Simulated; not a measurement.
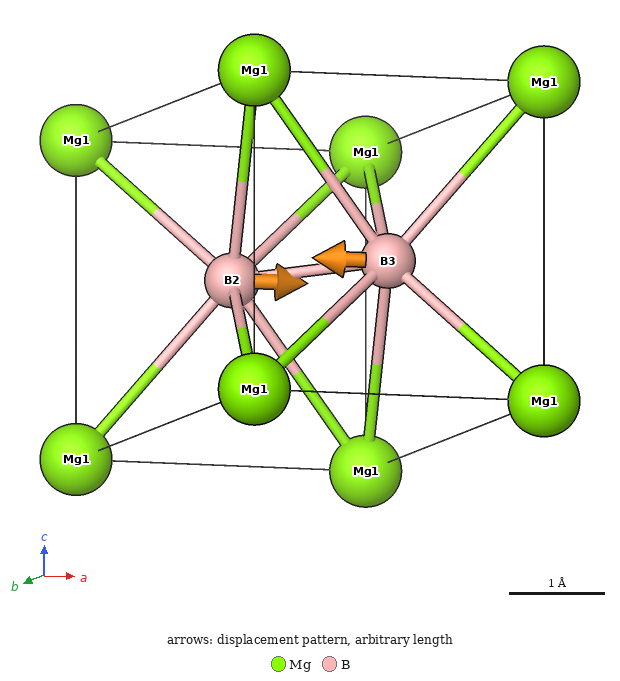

One vibrational mode of crystalline MgB₂ at the zone centre. Displacements are drawn as orange arrows; their common scale and sign are arbitrary. The picture is a ball-and-stick view of the cell of the calculation, seen from a free direction.

Method: DFT PBE, scalar-relativistic, plane waves, PAW. Set-up: plane-wave cutoff 420 eV; k-point mesh 18 × 18 × 12; occupations fermi dirac; smearing width 0.15 eV; no spin polarisation.

The frequencies depend somewhat on the k-mesh and the smearing.

What mode is this, and where does it lie in the spectrum?

Answer. This is the E₂g mode (doubly degenerate; one member of the set is drawn) at 580 cm⁻¹, optical level 3 of 4, counted from below, Raman-active by symmetry. The Mg atoms stay at rest; atoms of one kind move against one another, with no net shift of their sublattice; it stretches short B–B bonds (1.78 Å).

Time and hardware: the PBE phonon run behind this took 2.5 min of wall time on one thread of Intel Xeon at 2.5 GHz (Skylake/Cascade Lake), with a peak memory of 0.92 GiB. The host was shared, and the program was a development build.
